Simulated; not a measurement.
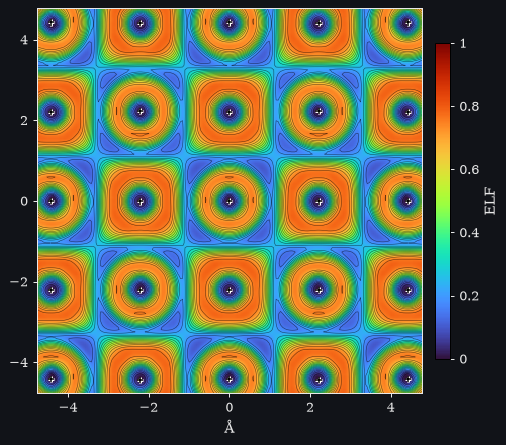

The ELF on a plane through atoms (crosses mark nuclei in the plane).

These are results of DFT r2SCAN, scalar-relativistic, plane waves, PAW, not measurements.

Candidates:
A. Ta4C3, a = 4.42 Å, b = 4.42 Å, c = 4.42 Å, α = 90.00°, β = 90.00°, γ = 90.00°. Space group P4mm; a cell that goes back to a database of computed crystals (as listed there, or changed since), not necessarily the ambient phase; not relaxed (largest force 0.6 eV/Å).
B. Ge, a = 2.82 Å, b = 3.90 Å, c = 7.26 Å, α = 89.80°, β = 90.00°, γ = 111.22°. Space group Imma; a cell that goes back to a database of computed crystals (as listed there, or changed since), not necessarily the ambient phase.

Which system is this?

Answer. Candidate A: Ta4C3 on the (010) plane of the conventional cell, which holds Ta and C. Ta–C (2.19 Å): the ELF peaks at about 0.75 in the valence shell of C, 0.7 Å from its nucleus, and is about 0.25 at the midpoint. Ta–C (2.24 Å): the ELF peaks at about 0.75 in the valence shell of C, 0.7 Å from its nucleus, and is about 0.25 at the midpoint.

Wall-clock times: r2SCAN single point (7 atoms), 54 s on 2 threads of Intel Xeon Platinum 8259CL (Skylake/Cascade Lake); r2SCAN cell relaxation (4 atoms), 4.6 min on 2 threads of Intel Xeon 6975P-C (Granite Rapids). This isn't a like-for-like benchmark. The hosts were shared, and the program was a development build.
